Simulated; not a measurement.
**Geometry relaxation, with input and output: AlN (part 3 of 3)**

The same run, continued: AlN (slab, 24 atoms in the cell); DFT PBE+D3(BJ), scalar-relativistic, plane waves, PAW, no spin polarisation; cutoff 420 eV, 3×3×1 k-mesh, Gaussian smearing of 0.05 eV. The structure derives from an entry of the Crystallography Open Database. The input holds or restrains some coordinates. It belongs to a series of runs on one base structure; here: clean slab, lower planes held.

Geometry of the input (Å; fractional positions):
```
6.2188  0.0000  0.0000
0.0000  4.9788  0.0000
0.0000  0.0000  22.2833
Al 0.5000  0.9984  0.3590
Al 0.0000  0.9984  0.3590
N  0.5000  0.6166  0.3590
N  0.0000  0.6166  0.3590
Al 0.7500  0.4984  0.3993
Al 0.2500  0.4984  0.3993
N  0.7500  0.1166  0.3993
N  0.2500  0.1166  0.3993
Al 0.7500  0.9984  0.4799
Al 0.2500  0.9984  0.4799
N  0.7500  0.6166  0.4799
N  0.2500  0.6166  0.4799
Al 0.0000  0.4984  0.5201
Al 0.5000  0.4984  0.5201
N  0.0000  0.1166  0.5201
N  0.5000  0.1166  0.5201
Al 0.0000  0.9984  0.6007
Al 0.5000  0.9984  0.6007
N  0.0000  0.6166  0.6007
N  0.5000  0.6166  0.6007
Al 0.2500  0.4984  0.6410
Al 0.7500  0.4984  0.6410
N  0.2500  0.1166  0.6410
N  0.7500  0.1166  0.6410
```

### Output, continued
```
  k-point 3: bands = ["-15.4921", "-15.0493", "-14.9246", "-14.6238", "-14.4110", "-14.2226", "-14.0859", "-13.8749", "-13.2691", "-13.0082", "-12.8481", "-12.5659", "-6.1219", "-6.0873", "-6.0485", "-5.7852", "-5.6776", "-5.6471", "-5.4528", "-5.4344", "-5.1940", "-4.8949", "-4.5440", "-4.3503", "-3.8568", "-3.7853", "-3.7683", "-3.4093", "-3.3794", "-3.0605", "-2.9945", "-2.9849", "-2.8803", "-2.7040", "-2.4613", "-2.3235", "-2.1961", "-1.9404", "-1.8375", "-1.8029", "-1.7419", "-1.7026", "-1.6783", "-1.3409", "-0.8577", "-0.8052", "-0.6381", "-0.5456", "1.5628", "2.0205", "2.8599", "3.2058", "4.7005", "4.8242", "5.0728", "5.2073", "5.4366", "5.4513", "5.5874", "5.7172", "5.8022", "6.2137", "6.2500", "6.3967", "6.5208", "6.6458", "6.7152", "6.8845", "6.9704", "7.0905", "7.4188", "7.6547"]
--- Relaxed structure (6 steps of the walk, 6 accepted, 0 SCFs on fresh bases) ---
  F+E_penalty+E_count = -11086.49777792 eV   max|allowed force component| = 4.576e-3 eV/Å
  atoms:
    - { symbol: Al, position: [0.5, 0.9984424904, 0.35901362900000006] }
    - { symbol: Al, position: [0.0, 0.9984424904, 0.35901362900000006] }
    - { symbol: N, position: [0.5, 0.6165575096000001, 0.35901362900000006] }
    - { symbol: N, position: [0.0, 0.6165575096000001, 0.35901362900000006] }
    - { symbol: Al, position: [0.7500000000000001, 0.49844249040000005, 0.3992954493000001] }
    - { symbol: Al, position: [0.25, 0.49844249040000005, 0.3992954493000001] }
    - { symbol: N, position: [0.7500000000000001, 0.11655750960000001, 0.3992954493000001] }
    - { symbol: N, position: [0.25, 0.11655750960000001, 0.3992954493000001] }
    - { symbol: Al, position: [0.7500000000000001, 0.9984424904, 0.4798590899000001] }
    - { symbol: Al, position: [0.25, 0.9984424904, 0.4798590899000001] }
    - { symbol: N, position: [0.7500000000000001, 0.6165575096000001, 0.4798590899000001] }
    - { symbol: N, position: [0.25, 0.6165575096000001, 0.4798590899000001] }
    - { symbol: Al, position: [-8.646109732152663e-19, 0.4965143236616448, 0.5179675073137555] }
    - { symbol: Al, position: [0.5, 0.4965143236616448, 0.5179675073137555] }
    - { symbol: N, position: [-4.65861115758515e-19, 0.11623517523913354, 0.5189698587504812] }
    - { symbol: N, position: [0.5, 0.11623517523913354, 0.5189698587504812] }
    - { symbol: Al, position: [1.1928131420668994e-18, 1.0043883636283344, 0.6037029667353605] }
    - { symbol: Al, position: [0.5, 1.0043883636283344, 0.6037029667353605] }
    - { symbol: N, position: [2.7943365116486624e-20, 0.6226809142015518, 0.6007747929123737] }
    - { symbol: N, position: [0.5, 0.6226809142015518, 0.6007747929123737] }
    - { symbol: Al, position: [0.25, 0.47273642665198906, 0.6292472535120607] }
    - { symbol: Al, position: [0.7500000000000001, 0.47273642665198906, 0.6292472535120607] }
    - { symbol: N, position: [0.25, 0.11995430447728737, 0.6388622674325309] }
    - { symbol: N, position: [0.7500000000000001, 0.11995430447728737, 0.6388622674325309] }
```

### Trajectory as extended XYZ (Å, eV, eV/Å), 6 frames, from step=1 to step=6
```
24
Lattice="6.2188 0.0000 0.0000 0.0000 4.9788 0.0000 0.0000 0.0000 22.2833" Properties=species:S:1:pos:R:3:forces:R:3 step=1 energy=-11085.52654
Al    3.1094    4.9710    8.0000    0.0000  -1.8333   1.8663
Al    0.0000    4.9710    8.0000    0.0000  -1.8333   1.8663
N     3.1094    3.0697    8.0000    0.0000   0.8114   0.3187
N     0.0000    3.0697    8.0000    0.0000   0.8114   0.3187
Al    4.6641    2.4816    8.8976    0.0000   1.0484  -1.5933
Al    1.5547    2.4816    8.8976    0.0000   1.0484  -1.5933
N     4.6641    0.5803    8.8976    0.0000   0.3277  -1.2337
N     1.5547    0.5803    8.8976    0.0000   0.3277  -1.2337
Al    4.6641    4.9710   10.6928    0.0000  -0.3026   0.3687
Al    1.5547    4.9710   10.6928    0.0000  -0.3026   0.3687
N     4.6641    3.0697   10.6928    0.0000  -0.0515   0.7098
N     1.5547    3.0697   10.6928    0.0000  -0.0515   0.7098
Al    0.0000    2.4816   11.5904    0.0000  -0.3026  -0.3687
Al    3.1094    2.4816   11.5904    0.0000  -0.3026  -0.3687
N     0.0000    0.5803   11.5904    0.0000  -0.0515  -0.7098
N     3.1094    0.5803   11.5904    0.0000  -0.0515  -0.7098
Al    0.0000    4.9710   13.3857    0.0000   1.0483   1.5933
Al    3.1094    4.9710   13.3857    0.0000   1.0483   1.5933
N     0.0000    3.0697   13.3857    0.0000   0.3277   1.2336
N     3.1094    3.0697   13.3857    0.0000   0.3277   1.2336
Al    1.5547    2.4816   14.2833    0.0000  -1.8331  -1.8662
Al    4.6641    2.4816   14.2833    0.0000  -1.8331  -1.8662
N     1.5547    0.5803   14.2833    0.0000   0.8113  -0.3187
N     4.6641    0.5803   14.2833    0.0000   0.8113  -0.3187
24
Lattice="6.2188 0.0000 0.0000 0.0000 4.9788 0.0000 0.0000 0.0000 22.2833" Properties=species:S:1:pos:R:3:forces:R:3 step=2 energy=-11086.19287
Al    3.1094    4.9710    8.0000    0.0000  -1.8339   1.8596
Al    0.0000    4.9710    8.0000    0.0000  -1.8339   1.8596
N     3.1094    3.0697    8.0000    0.0000   0.8098   0.3199
N     0.0000    3.0697    8.0000    0.0000   0.8098   0.3199
Al    4.6641    2.4816    8.8976    0.0000   1.0514  -1.6222
Al    1.5547    2.4816    8.8976    0.0000   1.0514  -1.6222
N     4.6641    0.5803    8.8976    0.0000   0.3232  -1.2334
N     1.5547    0.5803    8.8976    0.0000   0.3232  -1.2334
Al    4.6641    4.9710   10.6928    0.0000  -0.3506   0.4281
Al    1.5547    4.9710   10.6928    0.0000  -0.3506   0.4281
N     4.6641    3.0697   10.6928    0.0000  -0.0653   0.5212
N     1.5547    3.0697   10.6928    0.0000  -0.0653   0.5212
Al    0.0000    2.4764   11.5708    0.0000  -0.0454  -0.4975
Al    3.1094    2.4764   11.5708    0.0000  -0.0454  -0.4975
N     0.0000    0.5771   11.5876    0.0000   0.1572  -0.4822
N     3.1094    0.5771   11.5876    0.0000   0.1572  -0.4822
Al    0.0000    5.0246   13.4217    0.0000   0.1904   0.9211
Al    3.1094    5.0246   13.4217    0.0000   0.1904   0.9211
N     0.0000    3.1204   13.3520    0.0000  -0.2392   1.0318
N     3.1094    3.1204   13.3520    0.0000  -0.2392   1.0318
Al    1.5547    2.4222   14.1233    0.0000  -1.1078  -0.6747
Al    4.6641    2.4222   14.1233    0.0000  -1.1078  -0.6747
N     1.5547    0.5761   14.3073    0.0000   1.1108  -0.5697
N     4.6641    0.5761   14.3073    0.0000   1.1108  -0.5697
24
Lattice="6.2188 0.0000 0.0000 0.0000 4.9788 0.0000 0.0000 0.0000 22.2833" Properties=species:S:1:pos:R:3:forces:R:3 step=3 energy=-11086.44347
Al    3.1094    4.9710    8.0000    0.0000  -1.8204   1.8730
Al    0.0000    4.9710    8.0000    0.0000  -1.8204   1.8730
N     3.1094    3.0697    8.0000    0.0000   0.8052   0.3401
N     0.0000    3.0697    8.0000    0.0000   0.8052   0.3401
Al    4.6641    2.4816    8.8976    0.0000   1.0235  -1.6912
Al    1.5547    2.4816    8.8976    0.0000   1.0235  -1.6912
N     4.6641    0.5803    8.8976    0.0000   0.3207  -1.2879
N     1.5547    0.5803    8.8976    0.0000   0.3207  -1.2879
Al    4.6641    4.9710   10.6928    0.0000  -0.3153   0.4125
Al    1.5547    4.9710   10.6928    0.0000  -0.3153   0.4125
N     4.6641    3.0697   10.6928    0.0000   0.0191   0.4502
N     1.5547    3.0697   10.6928    0.0000   0.0191   0.4502
Al    0.0000    2.4771   11.5499    0.0000   0.0757   0.0068
Al    3.1094    2.4771   11.5499    0.0000   0.0757   0.0068
N     0.0000    0.5827   11.5705    0.0000   0.0058  -0.0260
N     3.1094    0.5827   11.5705    0.0000   0.0058  -0.0260
Al    0.0000    5.0379   13.4589    0.0000  -0.5163   0.1478
Al    3.1094    5.0379   13.4589    0.0000  -0.5163   0.1478
N     0.0000    3.1046   13.3929    0.0000   0.2332   0.0661
N     3.1094    3.1046   13.3929    0.0000   0.2332   0.0661
Al    1.5547    2.3475   14.0361    0.0000   1.0056  -0.1574
Al    4.6641    2.3475   14.0361    0.0000   1.0056  -0.1574
N     1.5547    0.6275   14.2679    0.0000  -0.8368  -0.1327
N     4.6641    0.6275   14.2679    0.0000  -0.8368  -0.1327
24
Lattice="6.2188 0.0000 0.0000 0.0000 4.9788 0.0000 0.0000 0.0000 22.2833" Properties=species:S:1:pos:R:3:forces:R:3 step=4 energy=-11086.49573
Al    3.1094    4.9710    8.0000    0.0000  -1.8150   1.8789
Al    0.0000    4.9710    8.0000    0.0000  -1.8150   1.8789
N     3.1094    3.0697    8.0000    0.0000   0.8036   0.3468
N     0.0000    3.0697    8.0000    0.0000   0.8036   0.3468
Al    4.6641    2.4816    8.8976    0.0000   1.0129  -1.7081
Al    1.5547    2.4816    8.8976    0.0000   1.0129  -1.7081
N     4.6641    0.5803    8.8976    0.0000   0.3214  -1.3046
N     1.5547    0.5803    8.8976    0.0000   0.3214  -1.3046
Al    4.6641    4.9710   10.6928    0.0000  -0.2942   0.3829
Al    1.5547    4.9710   10.6928    0.0000  -0.2942   0.3829
N     4.6641    3.0697   10.6928    0.0000   0.0103   0.4652
N     1.5547    3.0697   10.6928    0.0000   0.0103   0.4652
Al    0.0000    2.4776   11.5476    0.0000  -0.0678  -0.0784
Al    3.1094    2.4776   11.5476    0.0000  -0.0678  -0.0784
N     0.0000    0.5793   11.5681    0.0000   0.0351  -0.0499
N     3.1094    0.5793   11.5681    0.0000   0.0351  -0.0499
Al    0.0000    5.0037   13.4519    0.0000  -0.0175   0.0768
Al    3.1094    5.0037   13.4519    0.0000  -0.0175   0.0768
N     0.0000    3.1029   13.3870    0.0000  -0.0388   0.0299
N     3.1094    3.1029   13.3870    0.0000  -0.0388   0.0299
Al    1.5547    2.3520   14.0209    0.0000   0.0126   0.0369
Al    4.6641    2.3520   14.0209    0.0000   0.0126   0.0369
N     1.5547    0.5953   14.2452    0.0000   0.0393  -0.0750
N     4.6641    0.5953   14.2452    0.0000   0.0393  -0.0750
24
Lattice="6.2188 0.0000 0.0000 0.0000 4.9788 0.0000 0.0000 0.0000 22.2833" Properties=species:S:1:pos:R:3:forces:R:3 step=5 energy=-11086.49719
Al    3.1094    4.9710    8.0000    0.0000  -1.8128   1.8809
Al    0.0000    4.9710    8.0000    0.0000  -1.8128   1.8809
N     3.1094    3.0697    8.0000    0.0000   0.8026   0.3484
N     0.0000    3.0697    8.0000    0.0000   0.8026   0.3484
Al    4.6641    2.4816    8.8976    0.0000   1.0128  -1.7242
Al    1.5547    2.4816    8.8976    0.0000   1.0128  -1.7242
N     4.6641    0.5803    8.8976    0.0000   0.3209  -1.3154
N     1.5547    0.5803    8.8976    0.0000   0.3209  -1.3154
Al    4.6641    4.9710   10.6928    0.0000  -0.3244   0.3637
Al    1.5547    4.9710   10.6928    0.0000  -0.3244   0.3637
N     4.6641    3.0697   10.6928    0.0000  -0.0002   0.4538
N     1.5547    3.0697   10.6928    0.0000  -0.0002   0.4538
Al    0.0000    2.4705   11.5408    0.0000   0.0244   0.0240
Al    3.1094    2.4705   11.5408    0.0000   0.0244   0.0240
N     0.0000    0.5794   11.5636    0.0000  -0.0267   0.0398
N     3.1094    0.5794   11.5636    0.0000  -0.0267   0.0398
Al    0.0000    4.9994   13.4576    0.0000   0.0199  -0.0786
Al    3.1094    4.9994   13.4576    0.0000   0.0199  -0.0786
N     0.0000    3.1005   13.3885    0.0000  -0.0078  -0.0017
N     3.1094    3.1005   13.3885    0.0000  -0.0078  -0.0017
Al    1.5547    2.3551   14.0237    0.0000  -0.0202  -0.0170
Al    4.6641    2.3551   14.0237    0.0000  -0.0202  -0.0170
N     1.5547    0.5981   14.2366    0.0000   0.0117   0.0262
N     4.6641    0.5981   14.2366    0.0000   0.0117   0.0262
24
Lattice="6.2188 0.0000 0.0000 0.0000 4.9788 0.0000 0.0000 0.0000 22.2833" Properties=species:S:1:pos:R:3:forces:R:3 step=6 energy=-11086.49778
Al    3.1094    4.9710    8.0000    0.0000  -1.8133   1.8803
Al    0.0000    4.9710    8.0000    0.0000  -1.8133   1.8803
N     3.1094    3.0697    8.0000    0.0000   0.8028   0.3479
N     0.0000    3.0697    8.0000    0.0000   0.8028   0.3479
Al    4.6641    2.4816    8.8976    0.0000   1.0134  -1.7213
Al    1.5547    2.4816    8.8976    0.0000   1.0134  -1.7213
N     4.6641    0.5803    8.8976    0.0000   0.3211  -1.3124
N     1.5547    0.5803    8.8976    0.0000   0.3211  -1.3124
Al    4.6641    4.9710   10.6928    0.0000  -0.3231   0.3577
Al    1.5547    4.9710   10.6928    0.0000  -0.3231   0.3577
N     4.6641    3.0697   10.6928    0.0000  -0.0013   0.4509
N     1.5547    3.0697   10.6928    0.0000  -0.0013   0.4509
Al    0.0000    2.4720   11.5420    0.0000   0.0009   0.0046
Al    3.1094    2.4720   11.5420    0.0000   0.0009   0.0046
N     0.0000    0.5787   11.5643    0.0000   0.0004  -0.0035
N     3.1094    0.5787   11.5643    0.0000   0.0004  -0.0035
Al    0.0000    5.0006   13.4525    0.0000  -0.0024  -0.0012
Al    3.1094    5.0006   13.4525    0.0000  -0.0024  -0.0012
N     0.0000    3.1002   13.3872    0.0000  -0.0004  -0.0008
N     3.1094    3.1002   13.3872    0.0000  -0.0004  -0.0008
Al    1.5547    2.3537   14.0217    0.0000  -0.0012  -0.0002
Al    4.6641    2.3537   14.0217    0.0000  -0.0012  -0.0002
N     1.5547    0.5972   14.2359    0.0000   0.0031  -0.0020
N     4.6641    0.5972   14.2359    0.0000   0.0031  -0.0020
```

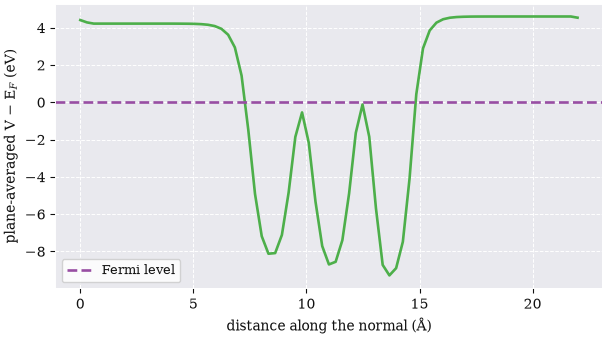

Figure 1. Plane average of the electrostatic potential energy of an electron across the cell, from the Fermi level. The vacuum level lies 4.60 eV above the Fermi level on the upper side and 4.22 eV on the lower.

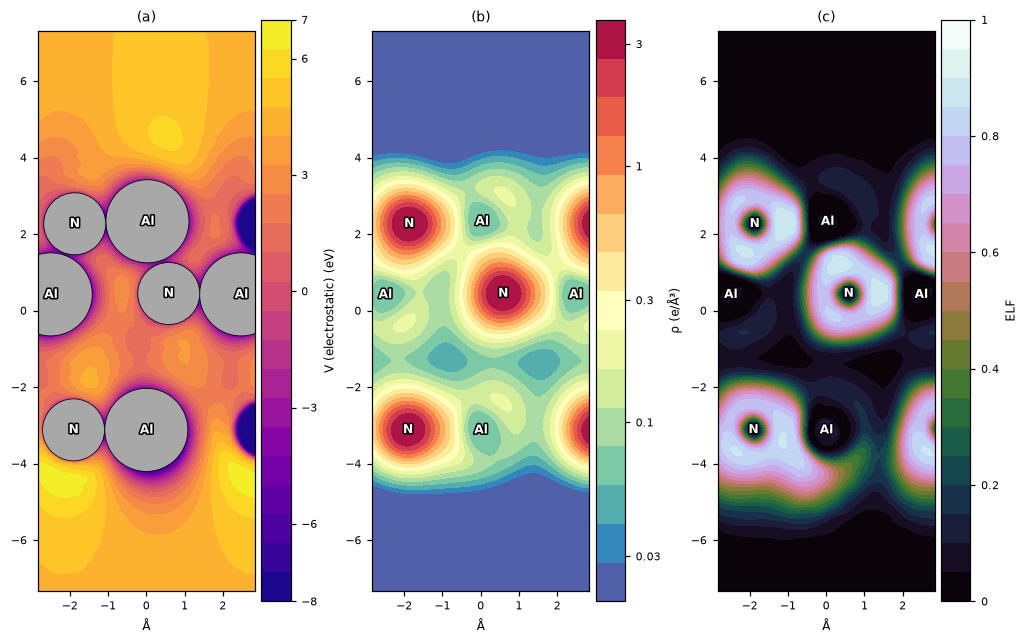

Figure 2. (a) electrostatic potential (local pseudopotential plus Hartree) felt by an electron; (b) valence pseudo-density; (c) electron localisation function on the (100) plane of the calculation cell, a cut from vacuum to vacuum. Grey discs, where drawn, cover atomic cores. Al–N (1.90 Å): the density is about 0.68 e/Å³ at the midpoint; the ELF is about 0.85 at the midpoint. Al–N (1.95 Å): ρ is about 0.6 e/Å³ halfway; the ELF is about 0.85 at the midpoint. The density dies away to nearly zero in the vacuum. The plotted fields are those of the smooth pseudo-waves, so they aren't physical inside the PAW spheres.

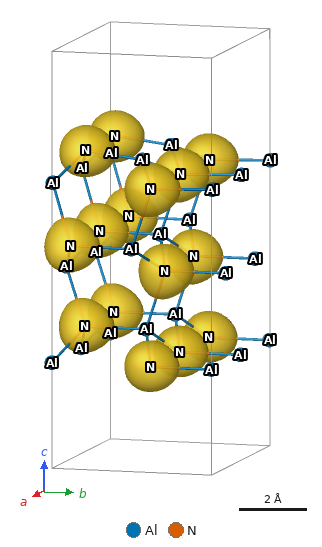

Figure 3. Isosurface of the valence electron density at 0.8 e/Å³ (yellow), seen slightly off an axis. Sticks mark near contacts. At this value the density breaks into separate islands; it holds about 50 % of the electrons treated as valence. It is pinched off along the Al–N (1.77 Å), Al–N (1.83 Å), Al–N (1.88 Å) and Al–N (1.95 Å) contacts. On the grid the lowest density along these lines, outside the cores, is 0.69 e/Å³ (Al–N, 1.77 Å), 0.62 e/Å³ (Al–N, 1.83 Å), 0.58 e/Å³ (Al–N, 1.88 Å) and 0.5 e/Å³ (Al–N, 1.95 Å).

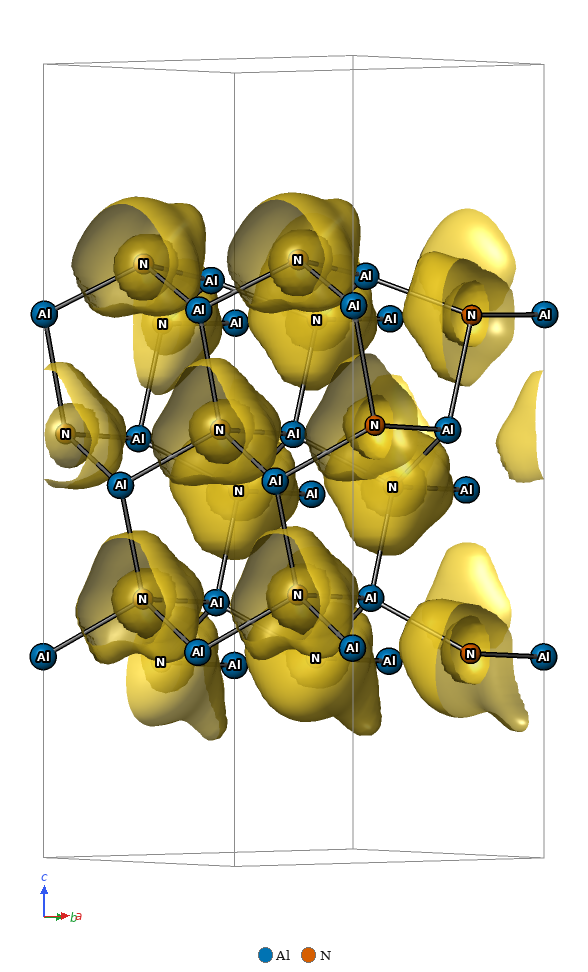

Figure 4. Isosurface of the ELF at 0.75 (yellow), seen at an oblique angle. Only the valence region is drawn (cores and ρ < 0.01 e/Å³ removed). Sticks mark near contacts. Profiles from the grid: Al–N (1.77 Å): the ELF is about 0.85 at the midpoint. Al–N (1.83 Å): the ELF is about 0.85 at the midpoint.

### Results in brief

```json
{"quantity": "outcome", "value": "converged under the restraints of the input"}
{"quantity": "electrons treated", "value": "96"}
{"quantity": "free energy", "value": "−11086.4978 eV"}
{"quantity": "vacuum level above the Fermi level, top face", "value": "4.60 eV"}
{"quantity": "vacuum level above the Fermi level, bottom face", "value": "4.22 eV"}
{"quantity": "Fermi energy", "value": "0.263 eV"}
{"quantity": "gap on the k-point mesh", "value": "1.54 eV"}
{"quantity": "final volume", "value": "689.94 Å³"}
{"quantity": "vacuum level above the Fermi level (upper face)", "value": "4.60 eV"}
{"quantity": "largest force (length of the vector) at the end, held atoms and coordinates included", "value": "2.612 eV/Å"}
{"quantity": "hardware", "value": "4 threads of Intel Xeon @ 2.50GHz (Skylake/Cascade Lake), 189 GiB of memory available, shared host"}
{"quantity": "wall time", "value": "76 s (CPU time 4.2 min)"}
{"quantity": "peak memory", "value": "1.2 GiB"}
```

### Remarks

The program warns: the exchange-correlation potential is rough where the density is thin.
